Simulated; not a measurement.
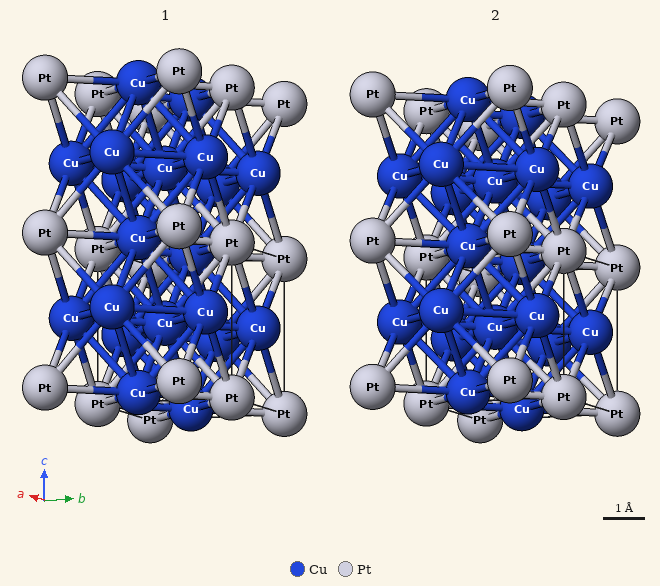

Two geometries of a crystal of Cu3Pt (set up in Pm-3m): one is the relaxed structure, the other was perturbed away from it. A ball-and-stick model of the cell of the calculation, repeated 2 × 1 × 2 with one cell outlined, seen from a free direction.

Theory: DFT PBEsol, scalar-relativistic, plane waves, PAW. Set-up: plane-wave cutoff 420 eV; k-point mesh 14 × 14 × 14; occupations gaussian; smearing width 0.1 eV; no spin polarisation.

Which is the distorted one, and what does the distortion cost?

Answer. Structure 1 is the perturbed one. Uniaxial strain along c, +6.0 %, is applied. The a and b axes and the atoms are relaxed. The drawn cell changes as follows: a = b 3.666 → 3.587 Å (−2.2 %), c 3.666 → 3.886 Å (+6.0 %); the volume changes by +1.4 %. The atoms keep their places relative to the cell (all moves are under 0.005 Å). Among the bonded contacts that change: Cu–Pt 2.593 → 2.536 to 2.644 Å, Cu–Cu 2.593 → 2.536 to 2.644 Å. The space group (tolerance 0.01 Å) goes from Pm-3m (No. 221) to P4/mmm (No. 123). The energy rises by 14.7 meV per atom. Pressure: 0.1 GPa before, −2.3 GPa after. The principal stresses (compression positive) are −7.1 GPa along c and none across it. It is metallic before and after.

Wall times with 4 atoms in the input, where recorded: PBEsol single point, 16 s on one thread of Arm Neoverse V1; PBEsol cell relaxation, 2.9 min on one thread of Arm Neoverse V2. The times give a sense of scale, and aren't a controlled comparison. The hosts were shared, so the times are rough. The program was a development build.
